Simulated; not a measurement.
System: SnSe₂, space group P-3m1 (No. 164).

The given structure:
```
CELL_PARAMETERS angstrom
1.90550 -3.30042 0.00000
0.00000 0.00000 -6.13700
11.43300 6.60084 0.00000
ATOMIC_POSITIONS crystal
Sn 0.00000 0.00000 0.87500
Sn 0.50000 0.00000 0.12500
Sn 0.00000 0.00000 0.37500
Sn 0.50000 0.00000 0.62500
Se 0.50000 0.75000 0.95833
Se 0.00000 0.75000 0.20833
Se 0.50000 0.75000 0.45833
Se 0.00000 0.75000 0.70833
Se 0.00000 0.25000 0.04167
Se 0.50000 0.25000 0.29167
Se 0.00000 0.25000 0.54167
Se 0.50000 0.25000 0.79167
```

Method: rigid slide of a crystal across a plane by tilting cell vector c, one fault a cell, unrelaxed, by plane-wave density functional theory with PAW datasets, free energies less that of the undisturbed cell; scalar-relativistic. Level: PBE with D3(BJ), no spin polarisation.

```csv
setting,value
wave cutoff,420 eV
k mesh,7×5×2
occupations,Gaussian
smearing width,0.05 eV
k shift,"(0, 0, 0) (mesh steps)"
start,as given
height of the cut,0 (fraction of cell vector c)
slip vector,"(1, -1) (multiples of cell vectors a and b)"
```

What does the calculation give for the fault energy and shear traction against slip? The slip takes the values 0.0000, 0.0833, 0.1667, 0.2500, 0.3333, 0.6667, 0.7500, 0.8333, 0.9167.

The highest fault energy among the points, a lower bound to the barrier to rigid slip along this vector, is 8650 mJ/m² at slip 0.333; no local minimum, hence no metastable fault, shows among the points. The shear traction goes from 3 GPa at slip 0.0000 to −7 GPa at 0.9167, not monotonically, with a high of 214 GPa at 0.3333 and a low of −214 GPa at 0.6667. The spacing at cut is 1.1 Å.

```tsv
slip (fraction of the slip vector)	fault energy (mJ/m²)	shear traction (GPa)
0.0000	0.0	3
0.0833	687.9	20
0.1667	2157.0	22
0.2500	2770.3	19
0.3333	8650.9	214
0.6667	7523.4	-214
0.7500	1385.3	-31
0.8333	599.2	-7
0.9167	171.5	-7
```

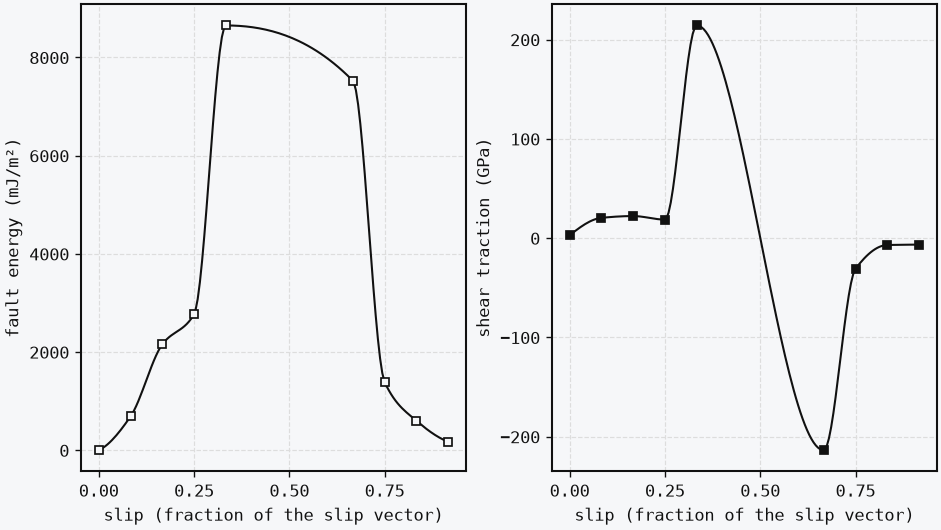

Caveats: atoms far too close at some points of the scan; gap closes along the scan on a mesh chosen for the insulator; odd k mesh can miss points on the zone edge; reference crystal is not relaxed.

Cost: 9 of the runs behind this (PBE+D3(BJ) single point; inputs of 12 atoms) took 36 to 60 s of wall time each (median 41 s), on 2 threads of Arm Neoverse V1. Launch command: `dft run input.yaml --threads 2 --pin off --max-ram 5120MiB --backend cpu --events-out ev --progress --plain --runs-dir out`. The hosts were shared, and the program was a development build.
